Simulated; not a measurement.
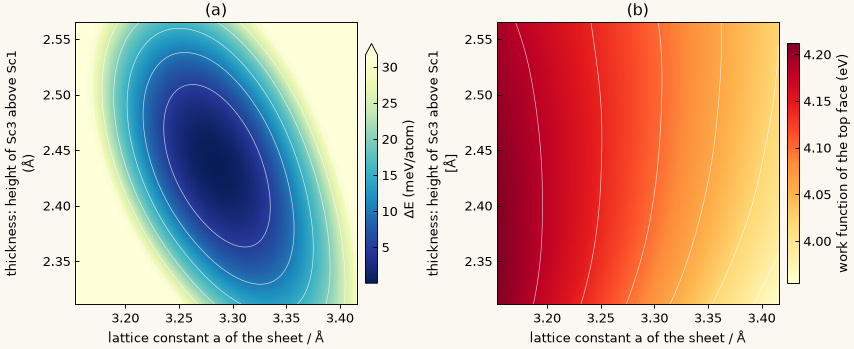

A two-dimensional sheet of Sc₂C (3 atoms in the cell). The lattice constant and the thickness of a sheet are varied, nothing relaxed. The first coordinate is: lattice constant a of the sheet (both vectors scaled alike); the second: thickness: height of Sc3 above Sc1, all heights scaled alike. The scan uses a 7 × 7 grid. Points are written as (first, second). Energies: meV/atom, counted from the lowest grid point. Computed with an electronic-structure code, DFT PBE+D3(BJ), scalar-relativistic, plane waves, PAW. Settings: cutoff 420 eV, k-mesh 15×15×1, gaussian smearing 0.1 eV, no spin polarisation.

Panel (a) is the energy; panel (b) is the computed work function of the top face, in eV.

The picture shows a smooth colour map with a few white contour lines, one colour for all values above the top of the scale. Between grid points the surface is interpolated.

How does the work function of the top face vary over the map, and what is it at the lowest grid point?

Answer. It runs from 3.95 eV at (3.416 Å, 2.311 Å) to 4.21 eV at (3.153 Å, 2.353 Å). At the lowest grid point, (3.284 Å, 2.438 Å), it is 4.12 eV.

Run time: the run behind this (3 atoms in its input) took 2.7 min on one thread of AMD EPYC 9R45 (Zen 5). Launch command: `dft run input.yaml --threads 1 --pin off --max-ram 3072MiB --backend cpu --events-out ev --progress --plain --runs-dir out`. The host was shared with other jobs. The program was a development build.
